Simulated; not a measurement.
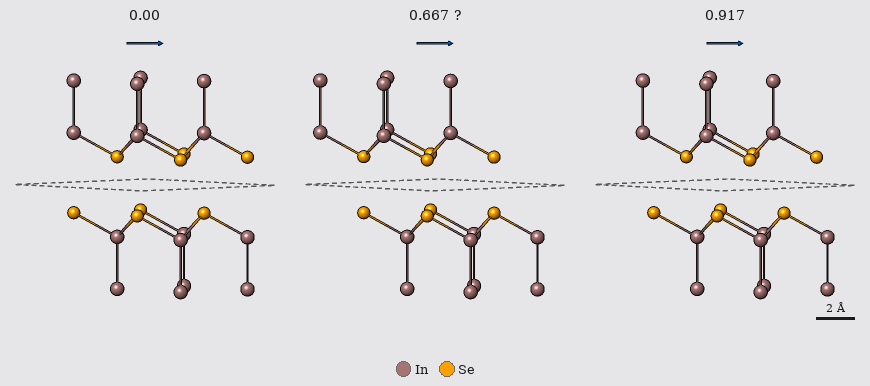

Energy scan for a crystal of InSe (P6_3/mmc), in which the crystal above a cut along the (0 0 1) plane of the conventional cell (between a plane of Se below and one of Se above, 3.01 Å apart) is slid rigidly by fractions of an in-plane lattice vector 6.98 Å long (a generalised stacking fault). One cut stands in each cell, which starts 16.8 Å high; nothing is relaxed, and the dashed outline marks the cut, the arrow on top the direction of slip. Style: ball-and-stick. Shown: the layers on both sides of the cut, from the side, nearly along the cut plane.

Computed with DFT PBE+D3(BJ), scalar-relativistic, plane waves, PAW. Set-up: plane-wave cutoff 420 eV; k-point mesh 9 × 9 × 2; occupations gaussian; smearing width 0.03 eV; no spin polarisation. Energies (free energies at the smearing named) are counted from the relaxed crystal.

```csv
slip (fraction of the lattice vector),γ (mJ/m²)
0.0000,0
0.0833,12
0.1667,20
0.2500,5
0.3333,−9
0.4167,20
0.5000,120
0.5833,260
0.6667,?
0.7500,261
0.8333,125
0.9167,27
```

### One row is withheld. What is its energy?

A straight line between the two neighbours gives 261 mJ/m². A cubic through the four nearest rows (0.5000, 0.5833, 0.7500, 0.8333) gives, with Lagrange weights, (−0.1667)(120) + (0.6664)(260) + (0.6672)(261) + (−0.1669)(125) = 307 mJ/m². The calculation gives 330 mJ/m², so the cubic is 23 mJ/m² too low and the straight line 69 mJ/m² too low, as the curve bends downwards here. The cubic misses by much of the step between rows, so the curve changes faster here than four points can follow.

The whole profile:

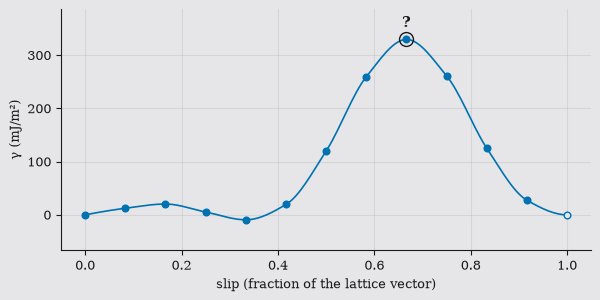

Cost: 12 of the runs behind this (PBE+D3(BJ) single point; inputs of 8 atoms) took 9.8 to 30 s of wall time each (median 21 s), on 2 threads of Arm Neoverse V1. Launch command: `dft run input.yaml --threads 2 --pin off --max-ram 5120MiB --backend cpu --events-out ev --progress --plain --runs-dir out`. The hosts were shared, and the program was a development build.
